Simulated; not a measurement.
# Fermi surface of TaNi$_{3}$ in space group I4/mmm

The calculation's input:

```yaml
crystal:
  lattice:
    - [-1.8135, 1.8135, 3.7275]
    - [1.8135, -1.8135, 3.7275]
    - [1.8135, 1.8135, -3.7275]
  atoms:
    - { symbol: Ta, position: [0.0, 0.0, 0.0] }
    - { symbol: Ni, position: [0.75, 0.25, 0.5], spin: 2.0 }
    - { symbol: Ni, position: [0.25, 0.75, 0.5], spin: 2.0 }
    - { symbol: Ni, position: [0.5, 0.5, 0.0], spin: 2.0 }
basis:
  ecutwfc: 420
kpoints:
  mp_grid: { grid: [16, 16, 16] }
hamiltonian:
  xc: lda
scf:
  occupations: { method: gaussian, width: 0.05 }
output:
  forces: true
  eigenvalues: true
  eigenstates:
    nscf_kmesh: { grid: [24, 24, 24] }
    top_band: c6
    de_dk: true
    localisation: true
  stress: true
  populations: true
checkpoint:
  write: ck
  compress: false
  write_wavefunctions: false
  write_every: 100000
magnetization:
  spin_polarized: true
```

Launched as:

```sh
dft run input.yaml --threads 1 --pin off --max-ram 3072MiB --backend cpu --events-out ev --progress --plain --runs-dir out
```

Method: DFT LDA, scalar-relativistic, plane waves, PAW; levels and slopes on a dense k mesh at the converged density. Started with collinear moments, which vanished: the result is non-magnetic and both spins have the same bands. k mesh for the levels: 24×24×24. The geometry was not relaxed (residual pressure −14 GPa). Sheets, masses and frequencies are those of this strained cell.

Part 1: The sheets

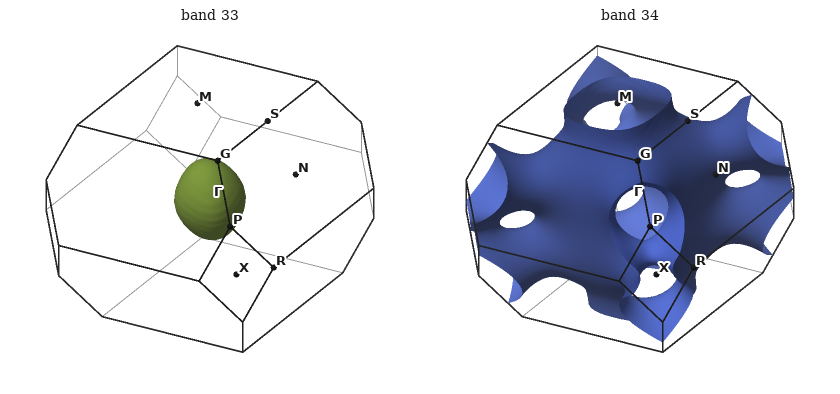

Computed Fermi surface of this crystal. Each panel holds one band. The brighter face of a sheet looks towards empty states.

> Describe the Fermi surface sheet by sheet.

Two bands cross the Fermi level; this is a three-dimensional metal.

Band 33: one hole pocket centred at Γ (1.8 % of the zone). Band 34: an open network that joins neighbouring zones in all directions (the band is filled at N and empty at Γ, M, X and P).

Part 2: Speeds

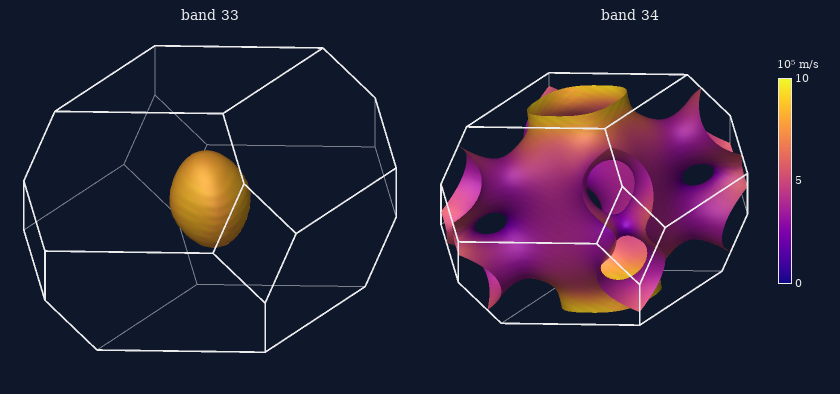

Fermi surface of this crystal, coloured by the Fermi speed.

> Give the range and mean of the Fermi speed for each band.

Band 33: 7.8 to 8.6 × 10⁵ m/s over most of the sheet, 8.2 × 10⁵ m/s on average over states. Band 34: 2.8 to 8.5 × 10⁵ m/s over most of the sheet, 4.2 × 10⁵ m/s on average over states.

> Which of these bands adds most to the density of states at the Fermi level?

Band 34, with 1.5 of 1.5 states/eV per cell.

Part 3: Cuts and bands

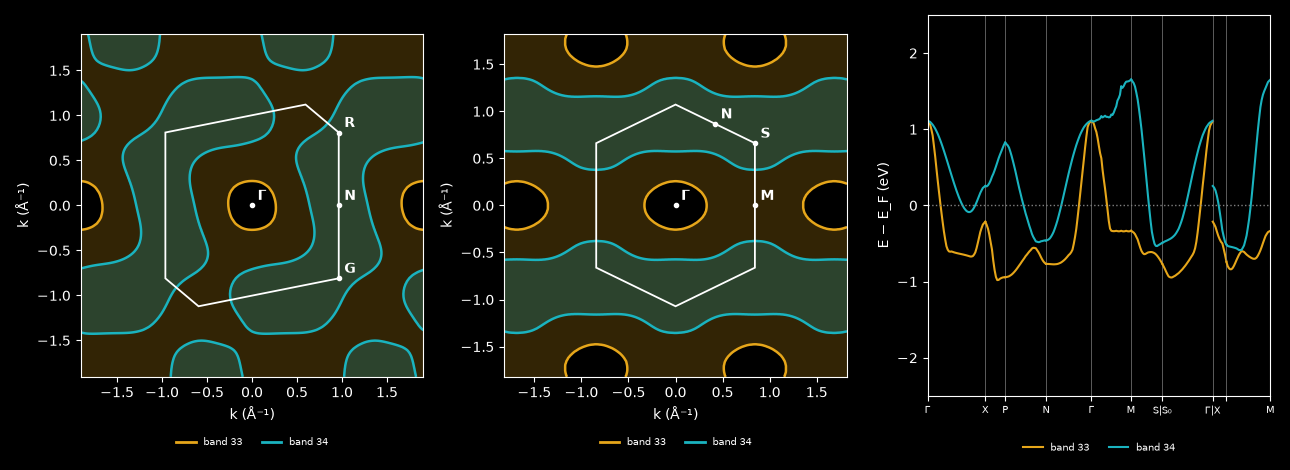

This crystal: cuts through the Fermi surface in the plane through Γ, N and R and the plane through Γ, M and N, filled states shaded, and the bands that cross the Fermi level.

> Give each band's level at the labelled points, in eV from the Fermi level.

```csv
band,Γ,M,X,P,N
band 33,+1.10,−0.33,−0.21,−0.94,−0.77
band 34,+1.11,+1.65,+0.26,+0.83,−0.46
```

Negative values are filled states.

Part 4: Weight on the atoms

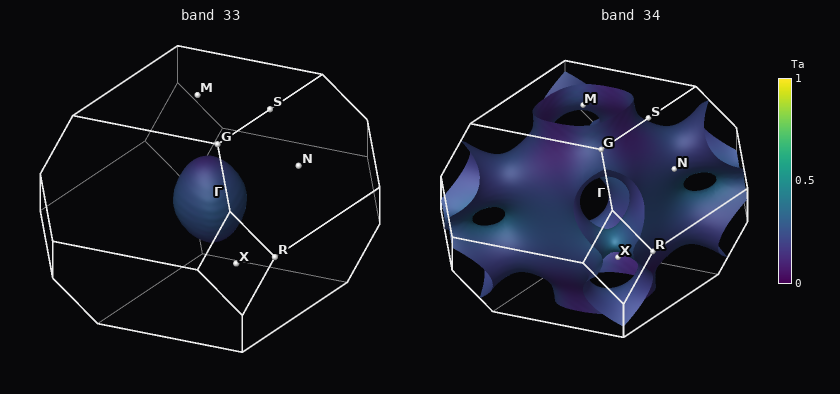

Fermi surface of this crystal, coloured by the weight of the states on Ta (Voronoi cells).

> How much Ta character do the sheets have, and what else?

Band 33 and band 34: Ni (76 %) and Ta (24 %).

Spin-orbit coupling is left out; with Ta it can split, shift or remove sheets. The mesh is coarse (steps of 0.10 Å⁻¹). Necks and pockets thinner than about two mesh steps aren't resolved, so separate pockets may in truth be joined.

Time for the whole run: 6.3 min on 1 thread of Arm Neoverse V1, with other jobs on the host, peak memory 1.8 GiB.
